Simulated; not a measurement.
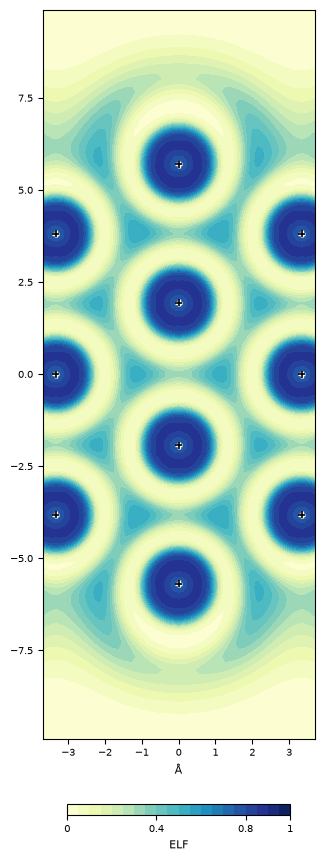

The electron localisation function on a plane through atoms (crosses mark nuclei in the plane).

All numbers below come from an electronic-structure code, DFT PBEsol, scalar-relativistic, plane waves, PAW.

Candidates:
A. AgBr, a = 5.68 Å, b = 5.68 Å, c = 5.68 Å, α = 90.00°, β = 90.00°, γ = 90.00°. Space group Fm-3m; a generated structure, not necessarily the stable one.
B. SnPbS2 (slab), a = 4.06 Å, b = 11.35 Å, c = 26.43 Å, α = 90.00°, β = 90.00°, γ = 90.00°. Not relaxed (largest force component 1.7 eV/Å).
C. Ca (slab), a = 3.86 Å, b = 5.45 Å, c = 26.57 Å, α = 90.00°, β = 90.00°, γ = 90.00°. 

**Which candidate gave the map?**

Candidate C: Ca on the (11̄0) plane of the calculation cell, a cut from vacuum to vacuum, which holds Ca. Ca–Ca (3.76 Å): the ELF is about 0.35 at the midpoint; no localised pair shows between them. Ca–Ca (3.81 Å): the ELF is about 0.30 at the midpoint: no shared electron pair shows on this line.

Run times: 3 timed runs behind this (inputs of 2 to 24 atoms) needed 19 s to 4.7 min of wall time each, on 1 to 2 threads of Intel Xeon at 2.5 GHz (Skylake/Cascade Lake). The hosts were shared with other jobs. The program was a development build.
